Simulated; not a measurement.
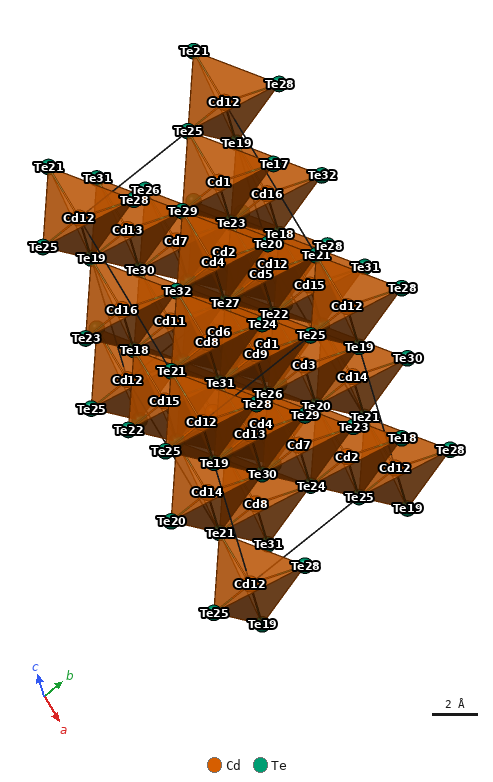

Figure 1. The structure as given in the input (polyhedral view of the cell of the calculation, seen at an oblique angle; polyhedra are completed across the faces of the cell; atoms are numbered from 1 in the order of the input).

## CdTe: one change and its effect

System: CdTe (F-43m, 32 atoms in the cell).
Method of run 1: DFT PBE, scalar-relativistic, plane waves, PAW, no spin polarisation.

The structure derives from a Materials Project entry. Text and figures count atoms from 1; the logs count them from 0 in places.

**Input file, run 1**
```yaml
crystal:
  lattice:
    - [-6.6192623354, 6.6192623354, -6.6192623354]
    - [6.6192623354, -6.6192623354, -6.6192623354]
    - [-6.6192623354, -6.6192623354, 6.6192623354]
  atoms:
    - { symbol: Cd, position: [0.25, 0.75, 0.0] }
    - { symbol: Cd, position: [0.0, 0.75, 0.25] }
    - { symbol: Cd, position: [0.75, 0.75, 0.5] }
    - { symbol: Cd, position: [0.5, 0.5, 0.0] }
    - { symbol: Cd, position: [0.5, 0.75, 0.75] }
    - { symbol: Cd, position: [0.25, 0.5, 0.25] }
    - { symbol: Cd, position: [0.0, 0.5, 0.5] }
    - { symbol: Cd, position: [0.75, 0.25, 0.0] }
    - { symbol: Cd, position: [0.75, 0.5, 0.75] }
    - { symbol: Cd, position: [0.5, 0.25, 0.25] }
    - { symbol: Cd, position: [0.25, 0.25, 0.5] }
    - { symbol: Cd, position: [0.0, 0.0, 0.0] }
    - { symbol: Cd, position: [0.0, 0.25, 0.75] }
    - { symbol: Cd, position: [0.75, 0.0, 0.25] }
    - { symbol: Cd, position: [0.5, 0.0, 0.5] }
    - { symbol: Cd, position: [0.25, 0.0, 0.75] }
    - { symbol: Te, position: [0.5, 0.0, 0.25] }
    - { symbol: Te, position: [0.25, 0.0, 0.5] }
    - { symbol: Te, position: [0.0, 0.0, 0.75] }
    - { symbol: Te, position: [0.75, 0.75, 0.25] }
    - { symbol: Te, position: [0.75, 0.0, 0.0] }
    - { symbol: Te, position: [0.5, 0.75, 0.5] }
    - { symbol: Te, position: [0.25, 0.75, 0.75] }
    - { symbol: Te, position: [0.0, 0.5, 0.25] }
    - { symbol: Te, position: [0.0, 0.75, 0.0] }
    - { symbol: Te, position: [0.75, 0.5, 0.5] }
    - { symbol: Te, position: [0.5, 0.5, 0.75] }
    - { symbol: Te, position: [0.25, 0.25, 0.25] }
    - { symbol: Te, position: [0.25, 0.5, 0.0] }
    - { symbol: Te, position: [0.0, 0.25, 0.5] }
    - { symbol: Te, position: [0.75, 0.25, 0.75] }
    - { symbol: Te, position: [0.5, 0.25, 0.0] }
basis:
  ecutwfc: 420
  xc_grid: 2
kpoints:
  mp_grid: { grid: [3, 3, 3], shift: [0.0, 0.0, 0.0] }
hamiltonian:
  xc: pbe
scf:
  occupations: { method: gaussian, width: 0.01 }
output:
  forces: true
  stress: true
  eigenvalues: true
```

Launched with:
```bash
dft run input.yaml --threads 4 --pin off --max-ram 8192MiB --backend cpu --events-out ev --progress --plain --runs-dir out
```

Hardware: 4 threads of AMD EPYC (Zen 3), 189 GiB of memory available, shared host.

**Output, shortened to warnings, some set-up lines, iterations and results (run 1)**
```
Basis set: ecut = 420 eV, 22663 PW (Γ), exchange–correlation on 160×160×160 points (8 copies of the dense FFT grid, shifted against one another)
Symmetry: 384 space group operations
k-points: 4 of 27 (time reversal used)
Initial density: superposition of atomic densities (neutral atoms: chi_scale 0, normalization atom), corrected by the library's trained network
[...]
SCF iter   1: F=—  HF=-243765.431362 eV  |F-HF|=—  |Δ(HF+E_count)|=         —  Δρ=1.51e-3  dr2=6.88e-2  ethr=1.77e-3  ⟨swp⟩=6.0  Hψ=4894  notcnv=0  defer=55
SCF iter   2: F=—  HF=-243765.423087 eV  |F-HF|=—  |Δ(HF+E_count)|=   8.28e-3  Δρ=7.64e-4  dr2=1.52e-2  ethr=1.20e-5  ⟨swp⟩=3.0  Hψ=2202  notcnv=0  defer=210
SCF iter   3: F=—  HF=-243765.422254 eV  |F-HF|=—  |Δ(HF+E_count)|=   8.33e-4  Δρ=3.07e-4  dr2=1.21e-3  ethr=2.64e-6  ⟨swp⟩=2.0  Hψ=1772  notcnv=0  defer=158
SCF iter   4: F=—  HF=-243765.422716 eV  |F-HF|=—  |Δ(HF+E_count)|=   4.63e-4  Δρ=1.03e-4  dr2=2.50e-4  ethr=2.11e-7  ⟨swp⟩=2.0  Hψ=1699  notcnv=0  defer=158
SCF iter   5: F=—  HF=-243765.422940 eV  |F-HF|=—  |Δ(HF+E_count)|=   2.24e-4  Δρ=2.83e-5  dr2=1.68e-5  ethr=4.33e-8  ⟨swp⟩=2.0  Hψ=1757  notcnv=0  defer=158
SCF iter   6: F=—  HF=-243765.423742 eV  |F-HF|=—  |Δ(HF+E_count)|=   8.02e-4  Δρ=1.05e-5  dr2=1.15e-6  ethr=2.92e-9  ⟨swp⟩=2.0  Hψ=1750  notcnv=0  defer=158
SCF iter   7: F=-243765.423745 eV  HF=-243765.423745 eV  |F-HF|=8.20e-8  |Δ(HF+E_count)|=   3.08e-6  Δρ=1.88e-6  dr2=4.04e-8  ethr=1.74e-11  ⟨swp⟩=9.0  Hψ=6085  notcnv=0
SCF 1 converged in 7 iterations: F = -243765.423745 eV  dr2 = 4.04e-8
SCF converged after 7 iterations
Free energy (F): -243765.423745 eV
Harris-Foulkes:  -243765.423745 eV  (|F-HF|=8.20e-8)
Internal energy: -243765.423745 eV  (E = F + TS)
E sigma→0 (E₀):  -243765.423745 eV
Fermi energy:    6.887615 eV
--- Per-component energies (eV) ---
  E_band       = -13045.253649
  E_kinetic    = 10952.667599
  E_local      = -88905.492700  (includes V_loc(G=0)·N_el)
  E_nonlocal   = -4427.924447
  E_hartree    = 44634.745588
  E_xc         = -4807.269315
  E_vxc        = -5199.675759  (∫ρ·V_xc dr)
  E_paw        = -139936.637508  (= ΣΔE_a)
  E_vpaw       = -14734.329680  (= ΣTr[D̂ρ^β])
  E_aug_tail   = -0.002563  (compensation charges beyond the density's cutoff)
  E_ewald      = -61275.510400
  E_smearing   = -0.000000  (= −TS)
  E_closure    = 0.000000  (closes the sum)
  Σ components = -243765.423745   (vs F -243765.423745, Δ=0.00e0)
--- Forces (eV/Å), atoms counted from 1 ---
  atom   1  Cd    -0.00000000    -0.00000000     0.00000000
  atom   2  Cd    -0.00000000    -0.00000000    -0.00000000
  atom   3  Cd    -0.00000000     0.00000000     0.00000000
  atom   4  Cd    -0.00000000     0.00000000    -0.00000000
  atom   5  Cd    -0.00000000     0.00000000    -0.00000000
  atom   6  Cd    -0.00000000    -0.00000000     0.00000000
  atom   7  Cd    -0.00000000    -0.00000000    -0.00000000
  atom   8  Cd    -0.00000000     0.00000000     0.00000000
  atom   9  Cd    -0.00000000     0.00000000    -0.00000000
  atom  10  Cd    -0.00000000    -0.00000000    -0.00000000
  atom  11  Cd    -0.00000000    -0.00000000     0.00000000
  atom  12  Cd    -0.00000000     0.00000000     0.00000000
  atom  13  Cd    -0.00000000     0.00000000    -0.00000000
  atom  14  Cd    -0.00000000     0.00000000     0.00000000
  atom  15  Cd    -0.00000000    -0.00000000    -0.00000000
  atom  16  Cd    -0.00000000     0.00000000     0.00000000
  atom  17  Te     0.00000000    -0.00000000     0.00000000
  atom  18  Te    -0.00000000    -0.00000000     0.00000000
  atom  19  Te     0.00000000     0.00000000     0.00000000
  atom  20  Te    -0.00000000     0.00000000    -0.00000000
  atom  21  Te     0.00000000     0.00000000     0.00000000
  atom  22  Te     0.00000000     0.00000000    -0.00000000
  atom  23  Te    -0.00000000    -0.00000000    -0.00000000
  atom  24  Te    -0.00000000     0.00000000     0.00000000
  atom  25  Te    -0.00000000     0.00000000    -0.00000000
  atom  26  Te    -0.00000000     0.00000000     0.00000000
  atom  27  Te     0.00000000    -0.00000000     0.00000000
  atom  28  Te    -0.00000000     0.00000000    -0.00000000
  atom  29  Te    -0.00000000    -0.00000000    -0.00000000
  atom  30  Te     0.00000000     0.00000000     0.00000000
[...]
```

For run 2 the input was changed thus:
```diff
-  ecutwfc: 420
+  ecutwfc: "450 eV"
```

Predict how the results change.

The free energy of run 2 is 0.8 meV per atom lower, which measures how much it depends on this numerical setting. More plane waves can only lower the energy of a fixed Hamiltonian, so the higher cutoff gives the lower value. The number of SCF iterations is the same. The plane waves at Γ go from 22663 to 25123.

**Output, shortened to warnings, some set-up lines, iterations and results (run 2)**
```
Basis set: ecut = 450 eV, 25123 PW (Γ), exchange–correlation on 160×160×160 points (8 copies of the dense FFT grid, shifted against one another)
Symmetry: 384 space group operations
k-points: 4 of 27 (time reversal used)
Initial density: superposition of atomic densities (neutral atoms: chi_scale 0, normalization atom), corrected by the library's trained network
[...]
SCF iter   1: F=—  HF=-243765.456836 eV  |F-HF|=—  |Δ(HF+E_count)|=         —  Δρ=1.50e-3  dr2=6.89e-2  ethr=1.77e-3  ⟨swp⟩=6.0  Hψ=4894  notcnv=0  defer=59
SCF iter   2: F=—  HF=-243765.448357 eV  |F-HF|=—  |Δ(HF+E_count)|=   8.48e-3  Δρ=7.61e-4  dr2=1.51e-2  ethr=1.20e-5  ⟨swp⟩=3.0  Hψ=2203  notcnv=0  defer=210
SCF iter   3: F=—  HF=-243765.447550 eV  |F-HF|=—  |Δ(HF+E_count)|=   8.07e-4  Δρ=2.98e-4  dr2=1.16e-3  ethr=2.62e-6  ⟨swp⟩=2.0  Hψ=1772  notcnv=0  defer=158
SCF iter   4: F=—  HF=-243765.448051 eV  |F-HF|=—  |Δ(HF+E_count)|=   5.00e-4  Δρ=1.02e-4  dr2=2.49e-4  ethr=2.01e-7  ⟨swp⟩=2.0  Hψ=1698  notcnv=0  defer=158
SCF iter   5: F=—  HF=-243765.448286 eV  |F-HF|=—  |Δ(HF+E_count)|=   2.36e-4  Δρ=2.86e-5  dr2=1.71e-5  ethr=4.32e-8  ⟨swp⟩=2.0  Hψ=1757  notcnv=0  defer=158
SCF iter   6: F=—  HF=-243765.448910 eV  |F-HF|=—  |Δ(HF+E_count)|=   6.24e-4  Δρ=1.02e-5  dr2=1.11e-6  ethr=2.97e-9  ⟨swp⟩=2.0  Hψ=1750  notcnv=0  defer=158
SCF iter   7: F=-243765.448913 eV  HF=-243765.448913 eV  |F-HF|=8.46e-8  |Δ(HF+E_count)|=   3.06e-6  Δρ=2.03e-6  dr2=4.64e-8  ethr=1.74e-11  ⟨swp⟩=9.2  Hψ=6035  notcnv=0
SCF 1 converged in 7 iterations: F = -243765.448913 eV  dr2 = 4.64e-8
SCF converged after 7 iterations
Free energy (F): -243765.448913 eV
Harris-Foulkes:  -243765.448913 eV  (|F-HF|=8.46e-8)
Internal energy: -243765.448913 eV  (E = F + TS)
E sigma→0 (E₀):  -243765.448913 eV
Fermi energy:    6.887539 eV
--- Per-component energies (eV) ---
  E_band       = -13045.732497
  E_kinetic    = 10954.467054
  E_local      = -88905.849293  (includes V_loc(G=0)·N_el)
  E_nonlocal   = -4429.302689
  E_hartree    = 44634.976980
  E_xc         = -4807.607998
  E_vxc        = -5200.100991  (∫ρ·V_xc dr)
  E_paw        = -139936.622337  (= ΣΔE_a)
  E_vpaw       = -14734.916091  (= ΣTr[D̂ρ^β])
  E_aug_tail   = -0.000230  (compensation charges beyond the density's cutoff)
  E_ewald      = -61275.510400
  E_smearing   = -0.000000  (= −TS)
  E_closure    = -0.000000  (closes the sum)
  Σ components = -243765.448913   (vs F -243765.448913, Δ=0.00e0)
--- Forces (eV/Å), atoms counted from 1 ---
  atom   1  Cd    -0.00000000    -0.00000000    -0.00000000
  atom   2  Cd    -0.00000000    -0.00000000    -0.00000000
  atom   3  Cd    -0.00000000    -0.00000000    -0.00000000
  atom   4  Cd    -0.00000000    -0.00000000    -0.00000000
  atom   5  Cd    -0.00000000    -0.00000000     0.00000000
  atom   6  Cd    -0.00000000    -0.00000000    -0.00000000
  atom   7  Cd    -0.00000000    -0.00000000    -0.00000000
  atom   8  Cd    -0.00000000    -0.00000000    -0.00000000
  atom   9  Cd    -0.00000000    -0.00000000    -0.00000000
  atom  10  Cd    -0.00000000    -0.00000000    -0.00000000
  atom  11  Cd    -0.00000000    -0.00000000    -0.00000000
  atom  12  Cd    -0.00000000    -0.00000000    -0.00000000
  atom  13  Cd     0.00000000    -0.00000000    -0.00000000
  atom  14  Cd    -0.00000000    -0.00000000     0.00000000
  atom  15  Cd    -0.00000000    -0.00000000    -0.00000000
  atom  16  Cd    -0.00000000    -0.00000000    -0.00000000
  atom  17  Te    -0.00000000    -0.00000000    -0.00000000
  atom  18  Te     0.00000000    -0.00000000     0.00000000
  atom  19  Te    -0.00000000     0.00000000     0.00000000
  atom  20  Te     0.00000000     0.00000000    -0.00000000
  atom  21  Te    -0.00000000     0.00000000     0.00000000
  atom  22  Te    -0.00000000    -0.00000000    -0.00000000
  atom  23  Te     0.00000000    -0.00000000     0.00000000
  atom  24  Te     0.00000000     0.00000000     0.00000000
  atom  25  Te    -0.00000000     0.00000000     0.00000000
  atom  26  Te     0.00000000     0.00000000    -0.00000000
  atom  27  Te    -0.00000000    -0.00000000    -0.00000000
  atom  28  Te     0.00000000    -0.00000000     0.00000000
  atom  29  Te    -0.00000000    -0.00000000     0.00000000
  atom  30  Te     0.00000000     0.00000000     0.00000000
[...]
```

**The two runs side by side**

| quantity | run 1 | run 2 |
| --- | --- | --- |
| outcome | converged | converged |
| free energy per atom (eV) | −7617.6695 | −7617.6703 |
| gap on the mesh (eV) | 0.58 | 0.58 |
| pressure (GPa) | −0.02 | −0.02 |
| largest force (eV/Å) | 0.000 | 0.000 |
| SCF iterations | 7 | 7 |
| irreducible k-points | 4 | 4 |
| plane waves at Γ | 22663 | 25123 |
| wall time (shared host) | 93 s | 97 s |
